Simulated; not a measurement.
# SrCoO3: relaxation, part 2 of 2

The task, for SrCoO3: relax the crystal.

DFT PBE+U+D3(BJ), scalar-relativistic, plane waves, PAW. Earlier steps stand in the parts before.

## 3. Full relaxation

Input file input.yaml:

```yaml
crystal:
  lattice:
    - [3.8289, 0.0, 0.0]
    - [0.0, 3.8289, 0.0]
    - [0.0, 0.0, 3.8289]
  atoms:
    - { symbol: Sr, position: [0.0, 0.0, 0.0] }
    - { symbol: Co, position: [0.5, 0.5, 0.5], spin: 2.52 }
    - { symbol: O, position: [0.5, 0.5, 0.0], spin: 0.2 }
    - { symbol: O, position: [0.0, 0.5, 0.5], spin: 0.2 }
    - { symbol: O, position: [0.5, 0.0, 0.5], spin: 0.2 }
basis:
  ecutwfc: 420
kpoints:
  mp_grid: { grid: [8, 8, 8] }
hamiltonian:
  xc: pbe
  dispersion: d3bj
  hubbard: { sites: [{ species: Co, l: d, u_eff: 3.32 }] }
scf:
  occupations: { method: gaussian, width: 0.1 }
output:
  forces: true
  stress: true
  eigenvalues: true
  populations: true
  write_density: true
  write_potential: true
  elf: true
  volumetric_format: npy
magnetization:
  spin_polarized: true
relax:
  adjacent_minimum: "off"
  f_tol: 0.02
  max_steps: 70
  cell: { stress_tol: 0.1 }
```

Launch:

```
$ dft run input.yaml --threads 2 --pin off --max-ram 5120MiB --backend cpu --events-out ev --progress --plain --runs-dir out
```

Standard output:

```text
Warning: RAYON_NUM_THREADS=2 ignored (pool sized by the plan → 2); use --threads N
Sr: projections on atomic orbitals take those of the free atom [Ar 3d10] 4s2 4p6 5s2, of charge +0.00 (hamiltonian.pseudopotentials.projection_atoms); the dataset's partial waves leave at most 2.8e-6 of an orbital's norm unspanned inside its sphere
Co: projections on atomic orbitals take those of the free atom [Ne] 3s2 3p6 3d7 4s2, of charge +0.00 (hamiltonian.pseudopotentials.projection_atoms); the dataset's partial waves leave at most 1.4e-6 of an orbital's norm unspanned inside its sphere
O: projections on atomic orbitals take those of the free atom [He] 2s2 2p4, of charge +0.00 (hamiltonian.pseudopotentials.projection_atoms); the dataset's partial waves leave at most 1.9e-8 of an orbital's norm unspanned inside its sphere
Engine: dft, aarch64-unknown-linux-gnu
Pseudopotentials: kind: paw
Pseudopotential: Sr, paw, valence charge 10, recommended cutoff 420 eV (normal), Sr.paw
Pseudopotential: Co, paw, valence charge 17, recommended cutoff 420 eV (normal), Co.paw
Pseudopotential: O, paw, valence charge 6, recommended cutoff 420 eV (normal), O.paw
Functional definition: PBE
  parameter kappa = 0.804
  parameter beta = 0.06672455060314922
  exchange = pbe_x(kappa = kappa, mu = beta*pi^2/3)
  correlation = pbe_c(beta = beta)
Crystal: 5 atoms, lattice volume = 56.133 Å³
Basis set: ecut = 420 eV, 1045 PW (Γ), exchange–correlation on 54×54×54 points (8 copies of the dense FFT grid, shifted against one another)
Bands: 30, of which v1, the nominal top of the filled ones, is band 23 counted from 1 (22 counted from 0)
Symmetry: 48 space group operations
Space group: Pm-3m (ITA 221), of the structure as read, at distance tolerance 3.8e-5 Å
Magnetic group: BNS 221.92 (UNI 1594), of the structure as read, at distance tolerance 3.8e-5 Å
k-points: 35 of 512
Non-local potential: Sr, projectors of the file, l = 0: 3, l = 1: 2, l = 2: 2
Non-local potential: Co, projectors of the file, l = 0: 3, l = 1: 2, l = 2: 3, l = 3: 1
Non-local potential: O, projectors of the file, l = 0: 2, l = 1: 2, l = 2: 1
PAW form: soft (Blöchl's): semilocal exchange-correlation on the pseudo side does not see the compensation charge
PAW one-centre angular grid: Sr, 110 points (default); XC on 64 Gauss nodes
PAW one-centre angular grid: Co, 590 points (default); XC on 64 Gauss nodes
PAW one-centre angular grid: O, 110 points (default); XC on 64 Gauss nodes
Initial density: superposition of atomic densities (chi_scale 0.1, normalization cell, long waves kept (reshape's long-wave potential 0.00 eV rms))
Starting moments: Σ|m| = 3.12 μB on 4 of 5 sites
Initial wavefunctions: pseudopotential atomic-orbital guess
Functional: x = pbe(κ = 0.804, μ = 0.2195149727645171), c = pbe(β = 0.06672455060314922)
SCF iter   1: F=—  HF=-10373.203069 eV  |F-HF|=—  |Δ(HF+E_count)|=         —  Δρ=1.16e-1 (↑5.80e-2 ↓1.16e-1)  dr2=1.21e1  dr2_m=7.21e-1  M=2.633 μB ∫|m|=2.635 μB  β_m=0.30  ethr=3.10e-3  ⟨swp⟩=6.6  Hψ=10101  notcnv=0
preconditioner: auto → Kerker (q_TF=auto, 2.630 Å⁻¹)  [metal: Δε(μ)=0.013 eV  Ē_g=13.101 eV  σ=0.100 eV  W_gap=0.07  n_scr=18 (ndim 8)  ℏωp=29.3 eV  f_vac=0.000  D(μ)=5.28/eV (n_scr^D=80)]
spin=Collinear: Kerker preconditioning applied to the charge; magnetization (m = ρ↑ − ρ↓) channel mixes plain (no charge-response kernel on spin).
SCF iter   2: F=—  HF=-10373.003685 eV  |F-HF|=—  |Δ(HF+E_count)|=   1.99e-1  Δρ=1.10e-1 (↑2.80e-2 ↓1.10e-1)  dr2=6.74e0  dr2_m=1.12e0  M=3.137 μB ∫|m|=3.174 μB  β_m=0.30  ethr=3.10e-3  ⟨swp⟩=2.9  Hψ=4782  notcnv=0  defer=112
SCF iter   3: F=—  HF=-10372.506781 eV  |F-HF|=—  |Δ(HF+E_count)|=   4.97e-1  Δρ=4.57e-2 (↑2.08e-2 ↓4.57e-2)  dr2=1.56e0  dr2_m=2.29e-1  M=2.955 μB ∫|m|=3.020 μB  β_m=0.30  ethr=3.10e-3  ⟨swp⟩=2.1  Hψ=3518  notcnv=0  defer=122
SCF iter   4: F=—  HF=-10372.961728 eV  |F-HF|=—  |Δ(HF+E_count)|=   4.55e-1  Δρ=1.25e-1 (↑4.57e-2 ↓1.25e-1)  dr2=1.10e1  dr2_m=9.12e-1  M=2.679 μB ∫|m|=2.698 μB  β_m=0.30  ethr=3.10e-3  ⟨swp⟩=3.0  Hψ=4438  notcnv=0  defer=128
SCF iter   5: F=—  HF=-10372.363508 eV  |F-HF|=—  |Δ(HF+E_count)|=   5.98e-1  Δρ=3.62e-2 (↑1.07e-2 ↓3.62e-2)  dr2=4.70e-1  dr2_m=2.44e-1  M=2.872 μB ∫|m|=2.962 μB  β_m=0.30  ethr=3.10e-3  ⟨swp⟩=2.6  Hψ=4610  notcnv=0  defer=120
SCF iter   6: F=—  HF=-10372.351214 eV  |F-HF|=—  |Δ(HF+E_count)|=   1.23e-2  Δρ=1.96e-2 (↑7.26e-3 ↓1.96e-2)  dr2=9.34e-2  dr2_m=8.66e-2  M=2.861 μB ∫|m|=2.958 μB  β_m=0.30  ethr=1.04e-3  ⟨swp⟩=2.0  Hψ=2841  notcnv=0  defer=116
SCF iter   7: F=—  HF=-10372.358647 eV  |F-HF|=—  |Δ(HF+E_count)|=   7.43e-3  Δρ=9.57e-3 (↑5.82e-3 ↓9.57e-3)  dr2=1.00e-2  dr2_m=2.94e-2  M=2.846 μB ∫|m|=2.952 μB  β_m=0.30  ethr=2.08e-4  ⟨swp⟩=1.1  Hψ=1991  notcnv=0  defer=117
SCF iter   8: F=—  HF=-10372.364336 eV  |F-HF|=—  |Δ(HF+E_count)|=   5.69e-3  Δρ=5.36e-3 (↑5.36e-3 ↓3.08e-3)  dr2=3.72e-3  dr2_m=8.75e-3  M=2.830 μB ∫|m|=2.944 μB  β_m=0.30  ethr=2.23e-5  ⟨swp⟩=2.4  Hψ=3487  notcnv=0  defer=117
Mixer restart at iter 8: flushing history
spin-set hold released at iteration 8 (site moments contracting): the magnetisation degrees of freedom join the quasi-Newton model from the next iteration; the mixer history was flushed
SCF iter   9: F=—  HF=-10372.368777 eV  |F-HF|=—  |Δ(HF+E_count)|=   4.44e-3  Δρ=4.14e-3 (↑3.20e-3 ↓4.14e-3)  dr2=3.61e-4  dr2_m=6.79e-3  M=2.828 μB ∫|m|=2.951 μB  β_m=0.65  ethr=8.27e-6  ⟨swp⟩=1.2  Hψ=2238  notcnv=0  defer=118
SCF iter  10: F=—  HF=-10372.375022 eV  |F-HF|=—  |Δ(HF+E_count)|=   6.24e-3  Δρ=2.18e-3 (↑2.16e-3 ↓2.18e-3)  dr2=5.11e-3  dr2_m=8.70e-4  M=2.809 μB ∫|m|=2.948 μB  β_m=0.73  ethr=8.01e-7  ⟨swp⟩=2.0  Hψ=3690  notcnv=0  defer=118
SCF iter  11: F=—  HF=-10372.377572 eV  |F-HF|=—  |Δ(HF+E_count)|=   2.55e-3  Δρ=7.27e-4 (↑5.46e-4 ↓7.27e-4)  dr2=4.90e-5  dr2_m=1.58e-4  M=2.797 μB ∫|m|=2.955 μB  β_m=0.87  ethr=8.01e-7  ⟨swp⟩=2.1  Hψ=3716  notcnv=0  defer=119
SCF iter  12: F=—  HF=-10372.377905 eV  |F-HF|=—  |Δ(HF+E_count)|=   3.33e-4  Δρ=1.08e-3 (↑2.98e-4 ↓1.08e-3)  dr2=7.43e-4  dr2_m=9.46e-5  M=2.786 μB ∫|m|=2.950 μB  β_m=0.93  ethr=1.09e-7  ⟨swp⟩=2.0  Hψ=3786  notcnv=0  defer=120  recentre
SCF iter  13: F=—  HF=-10372.377854 eV  |F-HF|=—  |Δ(HF+E_count)|=   5.07e-5  Δρ=2.42e-4 (↑9.19e-5 ↓2.42e-4)  dr2=4.36e-5  dr2_m=6.05e-6  M=2.784 μB ∫|m|=2.950 μB  β_m=0.88  ethr=1.09e-7  ⟨swp⟩=2.0  Hψ=3480  notcnv=0  defer=120
SCF iter  14: F=—  HF=-10372.377851 eV  |F-HF|=—  |Δ(HF+E_count)|=   3.64e-6  Δρ=8.46e-5 (↑2.34e-5 ↓8.46e-5)  dr2=4.32e-6  dr2_m=5.64e-7  M=2.785 μB ∫|m|=2.950 μB  β_m=0.94  ethr=9.69e-8  ⟨swp⟩=1.7  Hψ=2295  notcnv=0  defer=120
SCF iter  15: F=—  HF=-10372.377851 eV  |F-HF|=—  |Δ(HF+E_count)|=   2.36e-7  Δρ=6.66e-5 (↑2.42e-5 ↓6.66e-5)  dr2=3.13e-6  dr2_m=2.61e-7  M=2.785 μB ∫|m|=2.950 μB  β_m=0.97  ethr=9.59e-9  ⟨swp⟩=1.0  Hψ=1974  notcnv=0  defer=120
iter 16 did not close the SCF: its close was put off until two iterations running show no level that it waits for move by more than its bar (scf_convergence_deferred on its scf_iter line)
SCF iter  16: F=-10372.377850 eV  HF=-10372.377851 eV  |F-HF|=3.02e-8  |Δ(HF+E_count)|=   2.57e-7  Δρ=7.04e-6 (↑2.15e-6 ↓7.04e-6)  dr2=4.33e-8  dr2_m=4.44e-9  M=2.785 μB ∫|m|=2.950 μB  β_m=0.98  ethr=2.22e-10  ⟨swp⟩=15.3  Hψ=15453  notcnv=0
iter 17 did not close the SCF: its close was put off until two iterations running show no level that it waits for move by more than its bar (scf_convergence_deferred on its scf_iter line)
SCF iter  17: F=-10372.377850 eV  HF=-10372.377850 eV  |F-HF|=3.60e-9  |Δ(HF+E_count)|=   4.42e-9  Δρ=1.40e-6 (↑1.28e-6 ↓1.40e-6)  dr2=4.07e-9  dr2_m=2.85e-11  M=2.785 μB ∫|m|=2.950 μB  β_m=0.99  ethr=9.62e-11  ⟨swp⟩=6.7  Hψ=11700  notcnv=0
SCF iter  18: F=-10372.377850 eV  HF=-10372.377850 eV  |F-HF|=2.91e-11  |Δ(HF+E_count)|=  3.49e-10  Δρ=3.10e-7 (↑2.37e-7 ↓3.10e-7)  dr2=3.84e-11  dr2_m=3.24e-11  M=2.785 μB ∫|m|=2.950 μB  ethr=9.04e-12  ⟨swp⟩=5.7  Hψ=11018  notcnv=0
SCF 1 converged in 18 iterations: F = -10372.377850 eV  dr2 = 3.84e-11
relax step   1: F+E_penalty+E_count = -10372.37785050 eV  Δ(F+E_penalty+E_count) = +0.000e0 eV  max|allowed force component| = 5.869e-29 eV/Å  Δτ_max = 0.0000 Å  P = -0.738 GPa  Ω = 56.133 Å³  (18 SCF iters, accepted)
[... 14 lines left out ...]
relax step   2: F+E_penalty+E_count = -10372.37914697 eV  Δ(F+E_penalty+E_count) = -1.296e-3 eV  max|allowed force component| = 2.653e-29 eV/Å  Δτ_max = 0.0000 Å  P = -0.269 GPa  Ω = 55.962 Å³  energy of the carried Pulay correction = +7.581e-4 eV  (6 SCF iters, dr2 threshold 5.00e-7 eV, accepted)
[... 11 lines left out ...]
relax step   3: F+E_penalty+E_count = -10372.37966069 eV  Δ(F+E_penalty+E_count) = -5.137e-4 eV  max|allowed force component| = 1.302e-29 eV/Å  Δτ_max = 0.0000 Å  P = +0.002 GPa  Ω = 55.864 Å³  energy of the carried Pulay correction = +1.191e-3 eV  (6 SCF iters, dr2 threshold 1.80e-7 eV, accepted)
[... 13 lines left out ...]
relax step   4: F+E_penalty+E_count = -10372.37854581 eV  Δ(F+E_penalty+E_count) = +1.115e-3 eV  max|allowed force component| = 1.402e-29 eV/Å  Δτ_max = 0.0000 Å  P = -0.032 GPa  Ω = 55.864 Å³  stress off target by 3.18e-2 GPa  SCF on the basis re-selected at this cell (its energy is not comparable with the rows above)  (7 SCF iters)
basis re-selected at this cell: Δ(F+E_penalty+E_count) = +1.115e-3 eV, ΔP = -0.034 GPa vs the last step (what re-selecting the basis moved, of the pressure what is left beyond the Pulay correction that the steps carried, after the strain that the cell walked since its last selection, with what the two solves' SCF thresholds leave and, on support functions, any second-order correction that the steps lacked; it is no measure of the basis error at this ecutwfc). This SCF's stress stands 3.18e-2 GPa from its target on what of the cell is left free (relax.cell.stress_tol is 1.00e-1 GPa) and its largest allowed force component is 1.40e-29 eV/Å (relax.f_tol is 2.00e-2 eV/Å): within both
SCF converged after 7 iterations
Magnetization: 2.7761 μB (23.8881 up, 21.1119 down)
Absolute magnetization: 2.9521 μB (∫|ρ↑−ρ↓|, with the PAW one-centre terms)
Spin contamination: 0.1227 ħ² per cell (⟨S²⟩ above its minimum at these occupations)
Per-site moments (μB) at R_I (Å): [(0.01132522735902351, 1.1150325134827646), (2.132615560135009, 0.7884470515271433), (0.14122747016049012, 0.7884470515271433), (0.14122747016049028, 0.7884470515271433), (0.1412274701604907, 0.7884470515271433)]
Free energy (F): -10372.378546 eV
Harris-Foulkes:  -10372.378546 eV  (|F-HF|=1.40e-10)
Internal energy: -10372.368184 eV  (E = F + TS)
E sigma→0 (E₀):  -10372.373365 eV
Entropy (-TS):   -0.010362 eV (-2.072 meV/atom)
Fermi energy:    10.535367 eV
--- Per-component energies (eV) ---
  E_band       = -403.692383
  E_kinetic    = 1217.939056
  E_local      = -5351.076243  (includes V_loc(G=0)·N_el)
  E_nonlocal   = 794.853209
  E_hartree    = 2105.754913
  E_xc         = -553.891119
  E_vxc        = -650.041676  (∫ρ·V_xc dr)
  E_hubbard    = 2.356097  (on-site DFT+U / exact-exchange correction)
  E_vhub       = -7.143078  (the Hubbard potential's part of the band-sum identity)
  E_paw        = -4675.315483  (= ΣΔE_a)
  E_vpaw       = -619.741623  (= ΣTr[D̂ρ^β])
  E_aug_tail   = 0.007222  (compensation charges beyond the density's cutoff)
  E_ewald      = -3911.899425
  E_disp       = -1.096411  (pairwise vdW)
  E_smearing   = -0.010362  (= −TS)
  E_closure    = 0.000000  (closes the sum)
  Σ components = -10372.378546   (vs F -10372.378546, Δ=0.00e0)
--- Forces (eV/Å), atoms counted from 1 ---
  atom   1  Sr    -0.00000000    -0.00000000     0.00000000
  atom   2  Co     0.00000000     0.00000000    -0.00000000
  atom   3  O     -0.00000000    -0.00000000     0.00000000
  atom   4  O     -0.00000000    -0.00000000    -0.00000000
  atom   5  O      0.00000000    -0.00000000     0.00000000
  max |Σ_I F_I| component: 1.41e-29 eV/Å
--- Stress (GPa, compression-positive) ---
       -0.031774       0.000000       0.000000
        0.000000      -0.031774      -0.000000
        0.000000      -0.000000      -0.031774
  P = ⅓ Tr σ = -0.0318 GPa (-0.318 kbar)
--- Band table (eV; the first three rows and the last of 70) ---
  k-point 0 ↑: bands = ["-87.0016", "-50.1969", "-50.1969", "-50.1969", "-22.0555", "-7.9694", "-6.4897", "-6.4897", "-4.0691", "-4.0691", "-4.0691", "5.6459", "5.6459", "5.6459", "6.2398", "6.2398", "6.2398", "7.2162", "7.2162", "8.8684", "8.8684", "8.8684", "9.6696", "9.6696", "9.6696", "16.0070", "16.0070", "17.0756", "18.6958", "18.6958"]
[... 3 lines left out ...]
Occupation matrices written to <dir>
--- Relaxed structure (3 steps of the walk, 3 accepted, 1 SCFs on fresh bases) ---
  F+E_penalty+E_count = -10372.37854581 eV   max|allowed force component| = 1.402e-29 eV/Å   (the final SCF, on the basis selected at the relaxed cell)
  cell:  # Å, volume = 55.8645 Å³
    - [3.822773583161907, 8.024708101613483e-35, -1.6049416203226965e-35]
    - [8.024708101613483e-35, 3.822773583161907, 0.0]
    - [-1.6049416203226965e-35, 0.0, 3.822773583161907]
  atoms:
    - { symbol: Sr, position: [5.239564963383696e-38, -1.2116493963574295e-37, 3.929673716492917e-38] }
    - { symbol: Co, position: [0.5, 0.5, 0.5] }
    - { symbol: O, position: [0.5, 0.5, -9.824184291470591e-39] }
    - { symbol: O, position: [-2.0958259818223447e-37, 0.5, 0.5] }
    - { symbol: O, position: [0.5, 2.61978247792038e-38, 0.5] }
--- Löwdin populations: 5 sites ---
  site symbol       q [e]    m [muB]
     0     Sr      8.2881     0.0115
     1     Co     15.6964     2.1166
     2      O      6.8880     0.2119
     3      O      6.8880     0.2119
     4      O      6.8880     0.2119
  spilling = 0.007809 (of n_electrons = 45.000000)
```

Wall time 24 s (2 threads of Arm Neoverse V1, shared host); peak memory 0.46 GiB.

Step by step:

```
step  E - E(step 1) (eV/cell)  largest force component (eV/Å)  pressure (GPa)  volume (Å³)
   1                   0.0000                          0.0000           -0.74        56.13
   2                  -0.0013                          0.0000           -0.27        55.96
   3                  -0.0018                          0.0000            0.00        55.86
   4                  -0.0007                          0.0000           -0.03        55.86
```

Step 1 is the start. Step 4 repeats the geometry before it on a plane-wave basis chosen anew for that cell, so its energy need not be comparable with the rows above.

|  | before | after | change |
| --- | --- | --- | --- |
| a (Å) | 3.829 | 3.823 | -0.2 % |
| b (Å) | 3.829 | 3.823 | -0.2 % |
| c (Å) | 3.829 | 3.823 | -0.2 % |
| volume (Å³/atom) | 11.23 | 11.17 | -0.5 % |
| shortest distance (Å) | 1.914 | 1.911 | -0.2 % |
| space group (0.01 Å) | Pm-3m | Pm-3m | same |

Forces and stress were held to the start's 48 operations: a distortion of lower symmetry was not tested.

Per atom:

```csv
atom,moment in the atom's sphere (μB),Löwdin electrons
Sr1,0.01,8.29
Co2,2.13,15.70
O3,0.14,6.89
O4,0.14,6.89
O5,0.14,6.89
```

The Löwdin counts miss 0.35 of the 45 electrons, which the atomic orbitals do not span, so they are no charges.

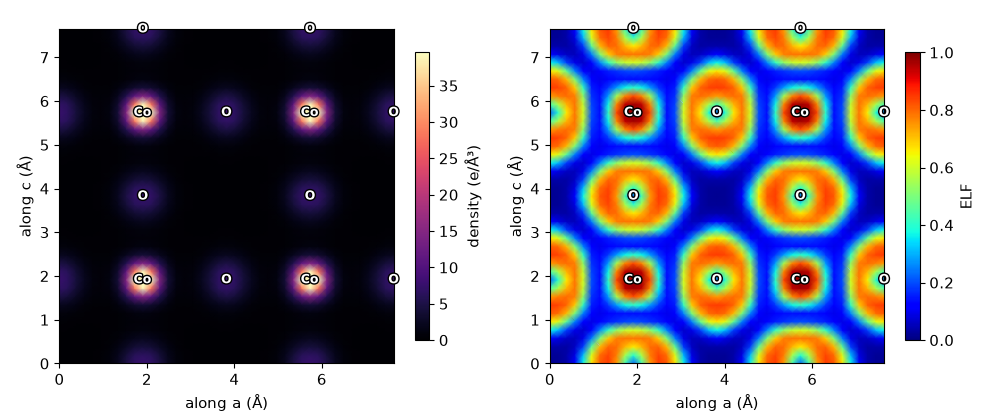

Density (left) and ELF (right) in a lattice plane of the grid's cell (edges 3.82 and 3.82 Å, at 0.500 of the third edge), which holds Co and O. Only atoms in the plane are labelled; the density scale stops at 39.56 e/Å³. Both are smooth fields of the valence electrons: close to the nuclei they are not physical.

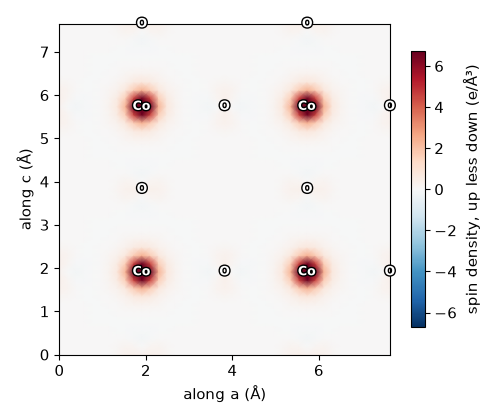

Spin density in a lattice plane of the grid's cell (edges 3.82 and 3.82 Å, at 0.500 of the third edge), which holds Co and O.

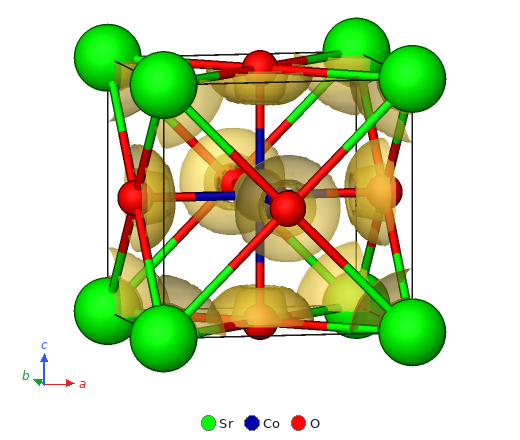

Surface of ELF = 0.79, drawn in one cell.

The highest ELF values outside the cores: 0.85 beside O, off the lines to its neighbours, 0.6 Å from O.

## 4. What came out

What follows sums up all 2 parts.

| quantity | value |
| --- | --- |
| relaxed cell | a = 3.823 Å, b = 3.823 Å, c = 3.823 Å, α = 90.00°, β = 90.00°, γ = 90.00° |
| space group (0.01 Å) | Pm-3m (No. 221) |
| volume | 11.17 Å³/atom |
| total moment | 2.78 μB/cell |

What this shows: Relaxation left the volume within 0.5 % of the start. Against the measured lattice constant a of SrCoO3, 3.836 Å (quoted in “Control of Oxygen Vacancy Ordering in Brownmillerite Thin Films via Ionic Liquid Gating”, 2022, pmc:9047007), the calculated 3.823 Å is off by -0.3 %. That is the cell relaxed with PBE+U+D3(BJ), without thermal expansion or zero-point motion. Other magnetic orders or occupations could lie lower; they were not searched in full.
